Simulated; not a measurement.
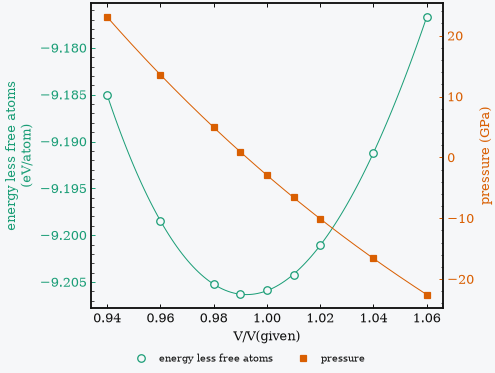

Plotted: energy less free atoms and pressure against V/V(given) for BN, space group F-43m (No. 216).

Cell as given: a = 2.556 Å, b = 2.556 Å, c = 2.556 Å, α = 60.00°, β = 60.00°, γ = 60.00°; 2 atoms.

How it was computed, with an electronic-structure code: periodic Kohn-Sham DFT of a crystal at fixed atoms, scaled to the stated factor times the given cell; pressure positive in compression, energy less spherical unpolarised free atoms. Level: PBEsol.

- method: all-electron LAPW
- relativity: scalar
- k mesh: 13×13×13
- occupations: Fermi–Dirac
- smearing width: 0.03 eV
- basis error target: 1 (meV/atom)
- nucleus: Gaussian

V(given) is 5.91 Å³/atom.

Tabulate the plotted points.

```json
{"V/V(given)": "0.94", "energy less free atoms (eV/atom)": "-9.1850", "pressure (GPa)": "23.1"}
{"V/V(given)": "0.96", "energy less free atoms (eV/atom)": "-9.1985", "pressure (GPa)": "13.6"}
{"V/V(given)": "0.98", "energy less free atoms (eV/atom)": "-9.2052", "pressure (GPa)": "4.9"}
{"V/V(given)": "0.99", "energy less free atoms (eV/atom)": "-9.2063", "pressure (GPa)": "0.9"}
{"V/V(given)": "1.00", "energy less free atoms (eV/atom)": "-9.2059", "pressure (GPa)": "-2.9"}
{"V/V(given)": "1.01", "energy less free atoms (eV/atom)": "-9.2042", "pressure (GPa)": "-6.6"}
{"V/V(given)": "1.02", "energy less free atoms (eV/atom)": "-9.2011", "pressure (GPa)": "-10.1"}
{"V/V(given)": "1.04", "energy less free atoms (eV/atom)": "-9.1912", "pressure (GPa)": "-16.6"}
{"V/V(given)": "1.06", "energy less free atoms (eV/atom)": "-9.1767", "pressure (GPa)": "-22.5"}
```

Timing: 9 timed runs behind this (inputs of 2 atoms) took 4.3 to 6.5 s of wall time each (median 4.9 s), on one thread of Intel Xeon 6975P-C (Granite Rapids). Launch command: `dft run input.yaml --threads 1 --pin off --max-ram 3072MiB --backend cpu --events-out ev --progress --plain --runs-dir out`. The hosts were shared, and the program was a development build.
